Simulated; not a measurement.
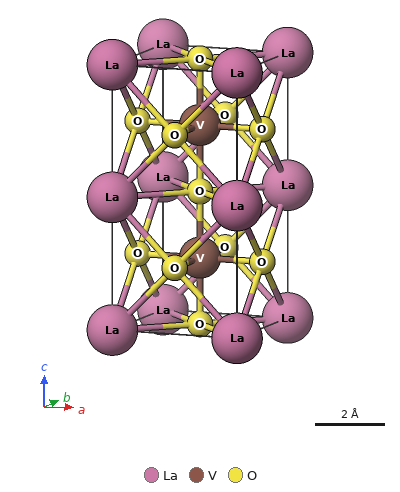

**Figure 1.** The structure as given in the input (ball-and-stick view of the cell of the calculation, seen slightly off an axis).

Single-point calculation, with input and output: LaVO3

- system: LaVO3 (Pm-3m, 10 atoms in the cell)
- method: DFT PBE+U, scalar-relativistic, plane waves, PAW, Ueff = 3.25 eV on V d, spin-polarised

The structure derives from an entry of the Crystallography Open Database. Figures and captions count atoms from 1; the log counts them from 0 in places.

Input
```yaml
crystal:
  lattice:
    - [3.9538707965, 0.0, 0.0]
    - [0.0, 3.9538707965, 0.0]
    - [0.0, 0.0, 7.907741593]
  atoms:
    - { symbol: La, position: [0.0, 0.0, 0.0] }
    - { symbol: V, position: [0.5, 0.5, 0.25], spin: 2.0 }
    - { symbol: O, position: [0.5, 0.5, 0.0] }
    - { symbol: O, position: [0.0, 0.5, 0.25] }
    - { symbol: O, position: [0.5, 0.0, 0.25] }
    - { symbol: La, position: [0.0, 0.0, 0.5] }
    - { symbol: V, position: [0.5, 0.5, 0.75], spin: -2.0 }
    - { symbol: O, position: [0.5, 0.5, 0.5] }
    - { symbol: O, position: [0.0, 0.5, 0.75] }
    - { symbol: O, position: [0.5, 0.0, 0.75] }
basis:
  ecutwfc: 420
  ecutrho_ratio: 4
kpoints:
  mp_grid: { grid: [6, 6, 4] }
hamiltonian:
  xc: pbe
  hubbard: { sites: [{ species: V, l: d, u_eff: 3.25 }] }
scf:
  occupations: { method: gaussian, width: 0.05 }
  lower_state_search: "off"
output:
  forces: true
  stress: true
  eigenvalues: true
  populations: true
  hubbard: { sites: [{ species: La, l: f }, { species: V, l: d }] }
magnetization:
  spin_polarized: true
checkpoint:
  read: start.run
  write: ck
  compress: false
  write_wavefunctions: false
  write_every: 100000
```

Run as:
```bash
dft run input.yaml --threads 8 --pin off --max-ram 22528MiB --backend cpu --events-out ev --progress --plain --runs-dir out
```

Log
```
checkpoint.read: the saved state is not known to keep all of this run's symmetry; the run is made under 2 of its 16 symmetry operations, on 76 k-points of its mesh in the place of 30
La: projections on atomic orbitals take those of the free atom [Kr 4d10] 4f0 5s2 5p6 5d1 6s2, of charge +0.00 (hamiltonian.pseudopotentials.projection_atoms); the dataset's partial waves leave at most 1.9e-5 of an orbital's norm unspanned inside its sphere
V: projections on atomic orbitals take those of the free atom [Ne] 3s2 3p6 3d3 4s2, of charge +0.00 (hamiltonian.pseudopotentials.projection_atoms); the dataset's partial waves leave at most 5.8e-7 of an orbital's norm unspanned inside its sphere
O: projections on atomic orbitals take those of the free atom [He] 2s2 2p4, of charge +0.00 (hamiltonian.pseudopotentials.projection_atoms); the dataset's partial waves leave at most 1.9e-8 of an orbital's norm unspanned inside its sphere
Engine: dft, x86_64-unknown-linux-gnu
Pseudopotentials: kind: paw
Pseudopotential: La, paw, valence charge 11, recommended cutoff 420 eV (normal), La.paw
Pseudopotential: V, paw, valence charge 13, recommended cutoff 420 eV (normal), V.paw
Pseudopotential: O, paw, valence charge 6, recommended cutoff 420 eV (normal), O.paw
Functional definition: PBE
  parameter kappa = 0.804
  parameter beta = 0.06672455060314922
  exchange = pbe_x(kappa = kappa, mu = beta*pi^2/3)
  correlation = pbe_c(beta = beta)
Crystal: 10 atoms, lattice volume = 123.622 Å³
Basis set: ecut = 420 eV, 2435 PW (Γ), exchange–correlation on 54×54×108 points (8 copies of the dense FFT grid, shifted against one another)
Bands: 54, of which v1, the nominal top of the filled ones, is band 42 counted from 1 (41 counted from 0)
Symmetry: 2 space group operations
k-points: 76 of 144
Non-local potential: La, projectors of the file, l = 0: 3, l = 1: 2, l = 2: 2, l = 3: 3
Non-local potential: V, projectors of the file, l = 0: 3, l = 1: 2, l = 2: 3, l = 3: 1
Non-local potential: O, projectors of the file, l = 0: 2, l = 1: 2, l = 2: 1
PAW form: soft (Blöchl's): semilocal exchange-correlation on the pseudo side does not see the compensation charge
PAW one-centre angular grid: La, 590 points (default); XC on 64 Gauss nodes
PAW one-centre angular grid: V, 590 points (default); XC on 64 Gauss nodes
PAW one-centre angular grid: O, 110 points (default); XC on 64 Gauss nodes
Initial density: read from a saved state, or passed on in memory by an earlier SCF of this step, an earlier step, the calling program or the single point that the run made first
Stability of the state it starts from, as read at its close in the collinear treatment: not read negative (lowest Ritz value 0.18 of the free energy's curvature over one without interaction, by its minimisation under the symmetry group of the SCF that read it); nothing settles its magnetic order
Starting moments: Σ|m| = 4 μB on 2 of 10 sites; this step starts from the density that it was given
Initial wavefunctions: pseudopotential atomic-orbital guess
Functional: x = pbe(κ = 0.804, μ = 0.2195149727645171), c = pbe(β = 0.06672455060314922)
iter 1 solved again at ethr=9.06e-8 eV; its pass at ethr=3.10e-3 eV (dr2=7.61e-5 eV) is discarded
SCF iter   1: F=—  HF=-21738.639199 eV  |F-HF|=—  |Δ(HF+E_count)|=         —  Δρ=1.84e-4 (↑1.84e-4 ↓1.84e-4)  dr2=1.48e-4  dr2_m=1.67e-6  M=0.000 μB ∫|m|=4.003 μB  β_m=0.30  ethr=9.06e-8  ⟨swp⟩=4.0  Hψ=53248  notcnv=0
eigensolver tolerance schedule calibrated: the retry pair's looser diagonalisation under-reported the residual by θ = 0.49 (0.11/decade); ethr = c·dr2/N_el runs at the constant in force after the calibration composes with the one it found (an armed cap, an earlier calibration), c = 8.7e-2
preconditioner: auto → Resta (q_TF=auto, 2.558 Å⁻¹)  ε∞=7.1  [insulator: Δε(μ)=0.709 eV  Ē_g=10.809 eV  σ=0.050 eV  W_gap=1.00  n_scr=38 (ndim 8)  ℏωp=26.7 eV  f_vac=0.000  D(μ)=0.00/eV (n_scr^D=0)  ε∞_Penn≈7.1]
spin=Collinear: Resta preconditioning applied to the charge; magnetization (m = ρ↑ − ρ↓) channel mixes plain (no charge-response kernel on spin).
SCF iter   2: F=—  HF=-21738.639177 eV  |F-HF|=—  |Δ(HF+E_count)|=   2.20e-5  Δρ=8.27e-5 (↑8.27e-5 ↓8.27e-5)  dr2=2.10e-5  dr2_m=1.05e-6  M=0.000 μB ∫|m|=4.003 μB  β_m=0.39  ethr=9.06e-8  ⟨swp⟩=2.0  Hψ=11248  notcnv=0
SCF iter   3: F=—  HF=-21738.639177 eV  |F-HF|=—  |Δ(HF+E_count)|=   4.45e-7  Δρ=4.21e-5 (↑4.21e-5 ↓4.20e-5)  dr2=2.73e-6  dr2_m=5.36e-7  M=0.000 μB ∫|m|=4.003 μB  β_m=0.61  ethr=2.18e-8  ⟨swp⟩=2.0  Hψ=11184  notcnv=0
SCF iter   4: F=—  HF=-21738.639178 eV  |F-HF|=—  |Δ(HF+E_count)|=   1.04e-6  Δρ=9.34e-6 (↑9.34e-6 ↓9.30e-6)  dr2=1.47e-7  dr2_m=3.95e-8  M=0.000 μB ∫|m|=4.003 μB  β_m=0.67  ethr=2.84e-9  ⟨swp⟩=2.0  Hψ=14440  notcnv=0
SCF iter   5: F=-21738.639178 eV  HF=-21738.639178 eV  |F-HF|=1.01e-8  |Δ(HF+E_count)|=   8.15e-8  Δρ=4.12e-6 (↑4.12e-6 ↓4.07e-6)  dr2=2.77e-8  dr2_m=9.05e-9  M=0.000 μB ∫|m|=4.003 μB  ethr=1.04e-10  ⟨swp⟩=5.4  Hψ=31428  notcnv=0
SCF 1 converged in 5 iterations: F = -21738.639178 eV  dr2 = 2.77e-8
  greatest PAW one-centre occupation: 1.000 electrons in one spin orbital (limit 2), on the V atom at site 6 (counted from 0), in its partial waves of l = 0
```

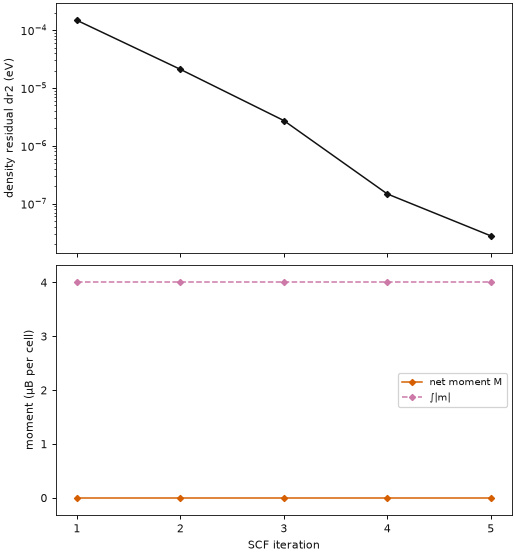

**Figure 2.** Convergence of the self-consistent field: density residual dr2 and magnetic moment against the SCF iteration. The residual falls at every step. The net moment stays at 0.0 μB per cell.

```
SCF converged after 5 iterations
Magnetization: 0.0000 μB (42.0000 up, 42.0000 down)
Absolute magnetization: 4.0133 μB (∫|ρ↑−ρ↓|, with the PAW one-centre terms)
Spin contamination: 1.9980 ħ² per cell (⟨S²⟩ above its minimum at these occupations)
Per-site moments (μB) at R_I (Å): [(1.541996844106199e-7, 1.1532711515079999), (1.4617241545955952, 0.8154858517781249), (-5.99758807386276e-7, 0.8154858517781249), (0.005528593815382041, 0.8154858517781249), (0.005320209683836695, 0.8154858517781249), (1.5419968430485267e-7, 1.1532711515079999), (-1.4617246043741472, 0.8154858517781249), (-5.997588070583994e-7, 0.8154858517781249), (-0.005527074184327386, 0.8154858517781249), (-0.005320578876235803, 0.8154858517781249)]
Free energy (F): -21738.639178 eV
Harris-Foulkes:  -21738.639178 eV  (|F-HF|=1.01e-8)
Internal energy: -21738.639178 eV  (E = F + TS)
E sigma→0 (E₀):  -21738.639178 eV
Fermi energy:    13.878470 eV
--- Per-component energies (eV) ---
  E_band       = -289.788530
  E_kinetic    = 2103.403127
  E_local      = -4818.314485  (includes V_loc(G=0)·N_el)
  E_nonlocal   = 390.264988
  E_hartree    = 1983.752406
  E_xc         = -983.516741
  E_vxc        = -1192.427389  (∫ρ·V_xc dr)
  E_hubbard    = 3.737139  (on-site DFT+U / exact-exchange correction)
  E_vhub       = -3.260703  (the Hubbard potential's part of the band-sum identity)
  E_paw        = -14008.226268  (= ΣΔE_a)
  E_vpaw       = -736.981536  (= ΣTr[D̂ρ^β])
  E_aug_tail   = 0.015173  (compensation charges beyond the density's cutoff)
  E_ewald      = -6409.754517
  E_smearing   = -0.000000  (= −TS)
  E_closure    = -0.000000  (closes the sum)
  Σ components = -21738.639178   (vs F -21738.639178, Δ=0.00e0)
--- Forces (eV/Å), atoms counted from 1 ---
  atom   1  La    -0.12930841     0.00000420     0.00002463
  atom   2  V      0.00000000     0.00000000     0.00000000
  atom   3  O     -0.11635498     0.00000480     0.00001982
  atom   4  O      0.00000000     0.00000000     0.00000000
  atom   5  O      0.00000000     0.00000000     0.00000000
  atom   6  La     0.12930841    -0.00000420    -0.00002463
  atom   7  V      0.00000000     0.00000000     0.00000000
  atom   8  O      0.11635498    -0.00000480    -0.00001982
  atom   9  O      0.00000000     0.00000000     0.00000000
  atom  10  O      0.00000000     0.00000000     0.00000000
  max |Σ_I F_I| component: 1.39e-17 eV/Å
--- Stress (GPa, compression-positive) ---
        0.062615       0.000039       0.000007
        0.000041       0.007667       1.255961
        0.000011       1.256068      -1.172624
  P = ⅓ Tr σ = -0.3674 GPa (-3.674 kbar)
--- Band table (eV; the first three rows and the last of 152) ---
  k-point 0 ↑: bands = ["-51.7386", "-49.9360", "-25.8156", "-25.5121", "-25.5043", "-24.5072", "-23.5149", "-23.4960", "-19.4709", "-19.4193", "-6.1580", "-5.7022", "-4.6034", "-4.5986", "-4.5965", "-4.5403", "-2.9956", "-2.9829", "-2.9696", "-2.9043", "-2.8954", "-2.1578", "7.7709", "8.3408", "8.3421", "8.6540", "8.7044", "8.7244", "9.0100", "9.1327", "9.1694", "9.3486", "10.1282", "10.1361", "10.1647", "10.7776", "10.7873", "11.3020", "11.3111", "11.3235", "11.4352", "12.0620", "14.2328", "14.6910", "14.6922", "14.9666", "15.1405", "15.3501", "15.3777", "15.3932", "15.4284", "15.5543", "15.5551", "15.5568"]
  k-point 1 ↑: bands = ["-51.7387", "-49.9360", "-25.8156", "-25.5121", "-25.5042", "-24.5072", "-23.5149", "-23.4960", "-19.4634", "-19.4269", "-6.0821", "-5.7465", "-4.6691", "-4.6396", "-4.5912", "-4.5459", "-2.9743", "-2.9694", "-2.9162", "-2.9082", "-2.8169", "-2.2495", "7.8883", "8.4022", "8.4068", "8.5336", "8.6459", "8.6861", "9.0793", "9.2544", "9.3847", "9.4357", "9.9536", "9.9654", "10.0018", "10.8195", "10.8322", "10.9022", "11.1748", "11.1904", "11.5361", "12.2645", "14.3524", "14.8476", "14.9124", "14.9576", "15.1278", "15.3294", "15.3829", "15.4081", "15.4345", "15.5310", "15.5457", "15.5844"]
  k-point 2 ↑: bands = ["-51.7387", "-49.9361", "-25.8155", "-25.5121", "-25.5042", "-24.5072", "-23.5149", "-23.4960", "-19.4454", "-19.4450", "-5.9211", "-5.8794", "-4.7027", "-4.7018", "-4.5839", "-4.5534", "-2.9492", "-2.9414", "-2.9399", "-2.9380", "-2.5035", "-2.4992", "8.1670", "8.2200", "8.4981", "8.5353", "8.5451", "8.6303", "9.1762", "9.4797", "9.5614", "9.5995", "9.7603", "9.8125", "10.0731", "10.1137", "10.9160", "10.9238", "11.0227", "11.0583", "11.5876", "12.4325", "14.4766", "14.9470", "15.0513", "15.0667", "15.2150", "15.2306", "15.3785", "15.4336", "15.4445", "15.5093", "15.5355", "15.5855"]
  k-point 75 ↓: bands = ["-51.7381", "-49.9353", "-25.8294", "-25.5354", "-25.5102", "-24.5240", "-23.5460", "-23.5045", "-19.3646", "-19.3583", "-4.9932", "-4.9871", "-4.9706", "-4.9476", "-4.8363", "-4.8357", "-3.1270", "-3.1099", "-2.8892", "-2.8766", "-2.8755", "-2.8728", "6.9817", "7.1804", "7.2762", "7.7825", "8.0089", "8.1857", "8.3564", "8.4285", "8.6914", "8.7431", "8.8119", "8.8352", "10.6955", "10.7065", "10.7199", "10.7206", "11.3368", "11.3725", "13.4815", "13.5079", "15.1885", "15.2094", "15.2180", "15.2505", "15.3265", "15.3490", "15.4093", "15.4098", "15.5234", "15.5261", "15.5265", "15.5302"]
Occupation matrices written to [file]
--- Löwdin populations: 10 sites ---
  site symbol       q [e]    m [muB]
     0     La     10.0081     0.0000
     1      V     11.6659     1.8643
     2      O      6.7260    -0.0000
     3      O      6.7297     0.0062
     4      O      6.7297     0.0060
     5     La     10.0081     0.0000
     6      V     11.6659    -1.8644
     7      O      6.7260    -0.0000
     8      O      6.7297    -0.0062
     9      O      6.7297    -0.0060
  spilling = 0.003349 (of n_electrons = 84.000000)
--- Occupation matrices: 4 shells (run DFT+U table (all-electron-ortho-atomic); ε = 1.49e-2) ---
  La0 f_4F: site group Oh (m-3m); on the run's cell D4h (4/mmm)
  La0 f_4F up     Tr n = 0.1271  λ = 0.008 0.010 0.010 0.015 0.027 0.027 0.029  [7× z3 0.14 (T1u 0.43) T1u(0.43)/Eu(0.57)]
  La0 f_4F dn     Tr n = 0.1271  λ = 0.008 0.010 0.010 0.015 0.027 0.027 0.029  [7× z3 0.14 (T1u 0.43) T1u(0.43)/Eu(0.57)]
  V1 d_3D: site group Oh (m-3m); on the run's cell D4h (4/mmm)
  V1 d_3D up     Tr n = 2.5796  λ = 0.136 0.250 0.252 0.968 0.974  [xy 0.34 (T2g 1.00) T2g(1.00)/Eg(0.66) | 2× z2 0.50 (Eg 0.99) Eg(0.99)/A1g(0.50) | 2× xz 0.33 (T2g 0.99) T2g(0.99)/Eg(0.66)]
  V1 d_3D dn     Tr n = 0.7234  λ = 0.085 0.087 0.112 0.218 0.221  [2× xy 0.41 (T2g 1.00) T2g(1.00)/Eg(0.59) | yz 0.42 (T2g 1.00) T2g(1.00)/Eg(0.81) | 2× x2-y2 0.50 (Eg 1.00) Eg(1.00)/B1g(0.50)]
  La5 f_4F: site group Oh (m-3m); on the run's cell D4h (4/mmm)
  La5 f_4F up     Tr n = 0.1271  λ = 0.008 0.010 0.010 0.015 0.027 0.027 0.029  [7× z3 0.14 (T1u 0.43) T1u(0.43)/Eu(0.57)]
  La5 f_4F dn     Tr n = 0.1271  λ = 0.008 0.010 0.010 0.015 0.027 0.027 0.029  [7× z3 0.14 (T1u 0.43) T1u(0.43)/Eu(0.57)]
  V6 d_3D: site group Oh (m-3m); on the run's cell D4h (4/mmm)
  V6 d_3D up     Tr n = 0.7234  λ = 0.085 0.087 0.112 0.218 0.221  [2× xy 0.41 (T2g 1.00) T2g(1.00)/Eg(0.59) | yz 0.42 (T2g 1.00) T2g(1.00)/Eg(0.81) | 2× x2-y2 0.50 (Eg 1.00) Eg(1.00)/B1g(0.50)]
  V6 d_3D dn     Tr n = 2.5796  λ = 0.136 0.250 0.252 0.968 0.974  [xy 0.34 (T2g 1.00) T2g(1.00)/Eg(0.66) | 2× z2 0.50 (Eg 0.99) Eg(0.99)/A1g(0.50) | 2× xz 0.33 (T2g 0.99) T2g(0.99)/Eg(0.66)]
  Tr n, λ and their labels are of the run-group-symmetrised matrices; stabiliser: 4 of 64 elements of G0×{1,Θ} (closed), max defect 6.7e-5 at τ = 3.2e-3
```

File populations.tsv
```
# site	symbol	l	j	q_up	q_dn
# orbitals = lowdin
# n_electrons = 84.000000
# spilling = 0.003349
# projection_atom_La: [Kr 4d10] 4f0 5s2 5p6 5d1 6s2
# projection_atom_V: [Ne] 3s2 3p6 3d3 4s2
# projection_atom_O: [He] 2s2 2p4
0	La	0_5S	-	0.966126	0.966126
0	La	0_6S	-	0.173607	0.173607
0	La	1_5P	-	2.977935	2.977935
0	La	2_5D	-	0.749323	0.749322
0	La	3_4F	-	0.137044	0.137044
1	V	0_3S	-	0.991274	0.991354
1	V	0_4S	-	0.196137	0.187143
1	V	1_3P	-	2.994071	2.994035
1	V	2_3D	-	2.583654	0.728254
2	O	0_2S	-	0.872427	0.872427
2	O	1_2P	-	2.490570	2.490570
3	O	0_2S	-	0.871552	0.872967
3	O	1_2P	-	2.496407	2.488762
4	O	0_2S	-	0.871556	0.872970
4	O	1_2P	-	2.496262	2.488888
5	La	0_5S	-	0.966126	0.966126
5	La	0_6S	-	0.173607	0.173607
5	La	1_5P	-	2.977935	2.977935
5	La	2_5D	-	0.749323	0.749322
5	La	3_4F	-	0.137044	0.137044
6	V	0_3S	-	0.991354	0.991274
6	V	0_4S	-	0.187143	0.196137
6	V	1_3P	-	2.994035	2.994071
6	V	2_3D	-	0.728254	2.583655
7	O	0_2S	-	0.872427	0.872427
7	O	1_2P	-	2.490570	2.490570
8	O	0_2S	-	0.872967	0.871552
8	O	1_2P	-	2.488763	2.496406
9	O	0_2S	-	0.872970	0.871556
9	O	1_2P	-	2.488888	2.496262
```

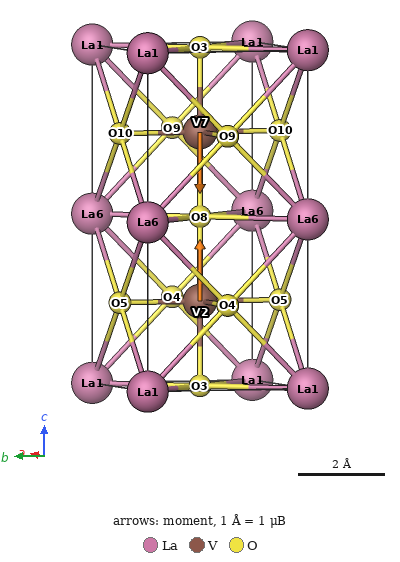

**Figure 3.** Magnetic moments of the sites as orange arrows (ball-and-stick view of the cell of the calculation, seen at an oblique angle; atoms are numbered from 1 in the order of the input); small moments hardly show. The run is collinear, so the axis drawn is arbitrary. Site moments: V7 (−1.46 μB); V2 (1.46 μB). They are counted near the atoms and needn't add up to the moment of the cell.

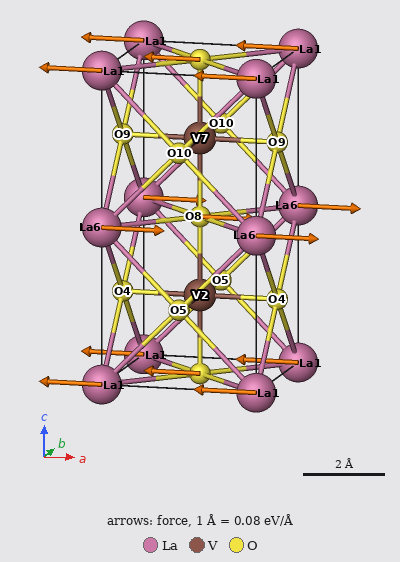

**Figure 4.** Forces on the atoms as orange arrows (ball-and-stick view of the cell of the calculation, seen slightly off an axis; atoms are numbered from 1 in the order of the input). The largest act on La1, La6 (0.13 eV/Å); O3, O8 (0.12 eV/Å). The geometry is not a stationary point of this energy.

Key numbers

```csv
quantity,value
outcome,converged
space group (tolerance 0.01 Å),Pm-3m (221)
electrons treated,84
free energy,−21738.6392 eV
Fermi energy,13.878 eV
gap on the k-point mesh,0.71 eV
net moment of the cell,0.00 μB
integrated absolute moment,4.01 μB
pressure,−0.37 GPa
largest force (length of the vector),0.129 eV/Å
hardware,"8 threads of Intel Xeon (Granite Rapids), 64 GiB of memory available, shared host"
wall time,9.4 s (CPU time 63 s)
peak memory,1.7 GiB
```

Notes

Warnings of the run: the state was not tested for a lower one.
